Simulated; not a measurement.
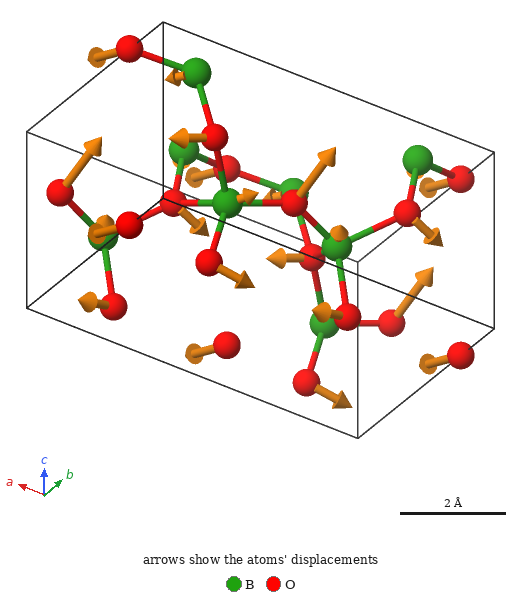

The lowest optical mode of a crystal of B2O3, space group Cmc2₁ (No. 36), at the zone centre. Displacements are drawn as orange arrows; their common scale and sign are arbitrary. The picture is a ball-and-stick view of the conventional cell (2 times the calculation's cell), seen from a free direction. Lengths and directions refer to the drawn axes.

Level of theory: DFT LDA, scalar-relativistic, plane waves, PAW. Set-up: plane-wave cutoff 420 eV; k-point mesh 6 × 6 × 6; occupations fixed; no spin polarisation.

Frequencies are those without the non-analytic (LO–TO) term.

> Is the structure stable against all modes at this point?

Yes: this softest mode has a real frequency, and so have all others here. That speaks for this wave vector alone: the rest of the zone wasn't checked in this run. This is the A₁ mode at 285 cm⁻¹, the lowest optical level, infrared- and Raman-active by symmetry. It mainly bends the B–O bonds; the kinetic energy is shared as O 92 %, B 8 %. Its infrared intensity is 0.013 (D/Å)²/amu.

Time and hardware: the LDA phonon run behind this took 6 min (wall time) on 2 threads of Intel Xeon at 2.5 GHz (Skylake/Cascade Lake), with a peak memory of 1.3 GiB. The command was `dft run input.yaml --threads 2 --pin off --max-ram 6144MiB --backend cpu --events-out ev --progress --plain --runs-dir out`. The host was shared, and the program was a development build.
